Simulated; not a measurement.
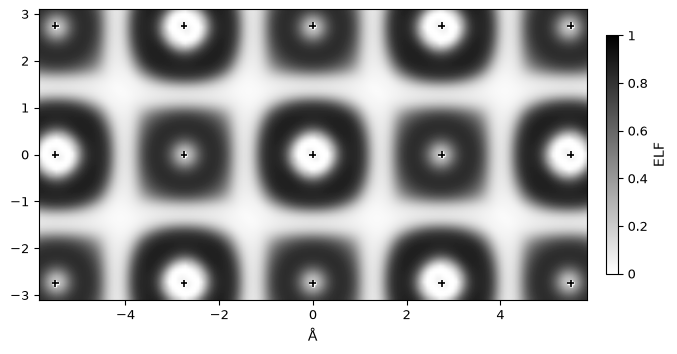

The electron localisation function on a plane through atoms (crosses mark nuclei in the plane).

Computed with Kohn-Sham DFT of a periodic cell, PBE, built-in PAW.

Candidates:
A. CoO, a = 3.02 Å, b = 3.02 Å, c = 4.21 Å, α = 90.00°, β = 90.00°, γ = 90.00°. Space group I4/mmm; spin-polarised.
B. ZrO₂, a = 6.15 Å, b = 8.94 Å, c = 5.74 Å, α = 90.02°, β = 121.69°, γ = 89.94°. Space group P-1; a cell that goes back to a database of computed crystals (as listed there, or changed since), not necessarily the ambient phase; computed pressure about 2 GPa in this cell.
C. BaO, a = 5.50 Å, b = 5.50 Å, c = 5.50 Å, α = 90.00°, β = 90.00°, γ = 90.00°. Space group Fm-3m; computed pressure about 3 GPa in this cell.

Which system is this?

Candidate C: BaO on the (100) plane of the conventional cell, which holds Ba and O. Ba–O (2.75 Å): the ELF is about 0.15 at the midpoint; an ionic contact with no shared pair.

Wall-clock times: PBE single point (2 runs, 2 to 9 atoms), 0.78 to 13 s each on 2 to 4 threads of Arm Neoverse V2; PBE band structure (2 atoms), 11 s on 2 threads of Arm Neoverse V1. Each time covers all that its run computed. The hosts were shared, so the times are rough. The program was a development build.
